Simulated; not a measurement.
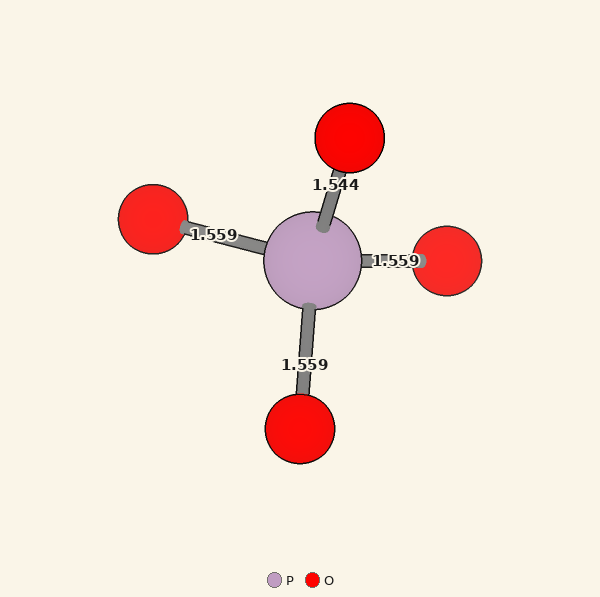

The surroundings of site P1 (at 0.333, 0.667, 0.074) in Ba₃P₂O₈ (R-3m), with bond lengths in Å.

Source of the atomic positions: the geometry relaxed with the program, DFT, PAW plane waves, pbesol.

```yaml
crystal:
  lattice:
    - [5.57020, 0.00000, 0.00000]
    - [-2.78510, 4.82393, 0.00000]
    - [0.00000, 0.00000, 20.90199]
  atoms:
    - { symbol: Ba, position: [0.00000, 0.00000, 0.20871] }
    - { symbol: Ba, position: [0.66667, 0.33333, 0.12463] }
    - { symbol: O, position: [0.33333, 0.66667, 0.00024] }
    - { symbol: O, position: [0.33333, 0.66667, 0.33310] }
    - { symbol: Ba, position: [0.00000, 0.00000, 0.00000] }
    - { symbol: O, position: [0.18140, 0.81860, 0.09957] }
    - { symbol: O, position: [0.18140, 0.36281, 0.09957] }
    - { symbol: O, position: [0.63719, 0.81860, 0.09957] }
    - { symbol: O, position: [0.48526, 0.51474, 0.23377] }
    - { symbol: O, position: [0.02948, 0.51474, 0.23377] }
    - { symbol: O, position: [0.48526, 0.97052, 0.23377] }
    - { symbol: P, position: [0.33333, 0.66667, 0.07411] }
    - { symbol: P, position: [0.33333, 0.66667, 0.25922] }
    - { symbol: Ba, position: [0.66667, 0.33333, 0.54204] }
    - { symbol: Ba, position: [0.33333, 0.66667, 0.45796] }
    - { symbol: O, position: [0.00000, 0.00000, 0.33357] }
    - { symbol: O, position: [0.00000, 0.00000, 0.66643] }
    - { symbol: Ba, position: [0.66667, 0.33333, 0.33333] }
    - { symbol: O, position: [0.84807, 0.15193, 0.43290] }
    - { symbol: O, position: [0.84807, 0.69614, 0.43290] }
    - { symbol: O, position: [0.30386, 0.15193, 0.43290] }
    - { symbol: O, position: [0.15193, 0.84807, 0.56710] }
    - { symbol: O, position: [0.69614, 0.84807, 0.56710] }
    - { symbol: O, position: [0.15193, 0.30386, 0.56710] }
    - { symbol: P, position: [0.00000, 0.00000, 0.40745] }
    - { symbol: P, position: [0.00000, 0.00000, 0.59255] }
    - { symbol: Ba, position: [0.33333, 0.66667, 0.87537] }
    - { symbol: Ba, position: [0.00000, 0.00000, 0.79129] }
    - { symbol: O, position: [0.66667, 0.33333, 0.66690] }
    - { symbol: O, position: [0.66667, 0.33333, 0.99976] }
    - { symbol: Ba, position: [0.33333, 0.66667, 0.66667] }
    - { symbol: O, position: [0.51474, 0.48526, 0.76623] }
    - { symbol: O, position: [0.51474, 0.02948, 0.76623] }
    - { symbol: O, position: [0.97052, 0.48526, 0.76623] }
    - { symbol: O, position: [0.81860, 0.18140, 0.90043] }
    - { symbol: O, position: [0.36281, 0.18140, 0.90043] }
    - { symbol: O, position: [0.81860, 0.63719, 0.90043] }
    - { symbol: P, position: [0.66667, 0.33333, 0.74078] }
    - { symbol: P, position: [0.66667, 0.33333, 0.92589] }
```

Bond valence s = exp((R0 − d)/b), R0 fitted to published crystal structures with b = 0.37 Å; R0 in Å: P5+–O 1.614.

### Calculate the bond-valence sum of P1 from the bonds drawn.

1 × 1.208 + 3 × 1.160 = 4.69 v.u., against a formal valence of 5: underbonded (bonds long for this ion) by 0.31.

Further R0 (Å): Ba2+–O 2.279.

### And over the whole structure?

```json
{"site": "Ba1", "x, y, z": "0.000, 0.000, 0.209", "formal valence": "+2", "bond-valence sum": "2.37", "difference": "0.37"}
{"site": "O1", "x, y, z": "0.333, 0.667, 0.000", "formal valence": "−2", "bond-valence sum": "1.89", "difference": "-0.11"}
{"site": "Ba2", "x, y, z": "0.000, 0.000, 0.000", "formal valence": "+2", "bond-valence sum": "2.32", "difference": "0.32"}
{"site": "O2", "x, y, z": "0.181, 0.819, 0.100", "formal valence": "−2", "bond-valence sum": "2.12", "difference": "0.12"}
{"site": "P1", "x, y, z": "0.333, 0.667, 0.074", "formal valence": "+5", "bond-valence sum": "4.72", "difference": "-0.28"}
```

These sums include all anions within 5 Å. The global instability index (root mean square of the differences over all atoms) is 0.22 v.u.: above 0.2, which by the usual rule of thumb marks a strained structure.

Cost: the run behind this (13 atoms in its input) took 57 s of wall time on 2 threads of Arm Neoverse V2. Command: `dft run input.yaml --threads 2 --pin off --max-ram 3584MiB --backend cpu --events-out ev --progress --plain --runs-dir out`. The host was shared, and the program was a development build.
